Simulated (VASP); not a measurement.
System WO₃ (space group P6/mmm, No. 191); source of the atomic positions: an entry of the Crystallography Open Database, as set up for an electronic-structure calculation.

```cif
data_structure
_symmetry_space_group_name_H-M 'P 1'
_symmetry_Int_Tables_number 1
_cell_length_a 7.2980
_cell_length_b 7.2980
_cell_length_c 3.8990
_cell_angle_alpha 90.000
_cell_angle_beta 90.000
_cell_angle_gamma 120.000
_cell_volume 179.84
loop_
_atom_site_label
_atom_site_type_symbol
_atom_site_fract_x
_atom_site_fract_y
_atom_site_fract_z
_atom_site_occupancy
W1 W 0.00000 0.50000 0.00000 1
W2 W 0.50000 0.50000 0.00000 1
W3 W 0.50000 0.00000 0.00000 1
O1 O 0.42400 0.21200 0.00000 1
O2 O 0.21200 0.78800 0.00000 1
O3 O 0.78800 0.57600 0.00000 1
O4 O 0.57600 0.78800 0.00000 1
O5 O 0.78800 0.21200 0.00000 1
O6 O 0.21200 0.42400 0.00000 1
O7 O 0.00000 0.50000 0.50000 1
O8 O 0.50000 0.50000 0.50000 1
O9 O 0.50000 0.00000 0.50000 1
```

Bonds are taken as O–W below 2.2 Å; no other contact counts. Simplification: prune 0- and 1-connected atoms, fold 2-connected ones into links.

What net does this leave?

The result is a uninodal 6-connected, three-periodic net: W is a 6-connected node. O becomes part of the edges. It is a single net, without interpenetration.

```json
{"node": "W", "links": "6", "point symbol": "3^2.4^8.6^5", "coordination sequence": "6 18 40 72 112 162"}
```

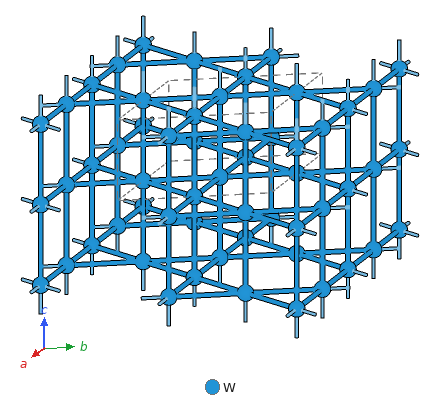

Nodes are coloured by element. Edges to nodes outside the piece are drawn as stubs.

Time and hardware: the PBE single point behind this (12 atoms in its input) took 3.6 min (wall time) on one MPI rank of Intel Xeon Platinum 8259CL (Skylake/Cascade Lake). The command was `mpirun -np 1 vasp_std > vasp.out`. The host was shared with other jobs, which can slow a run.
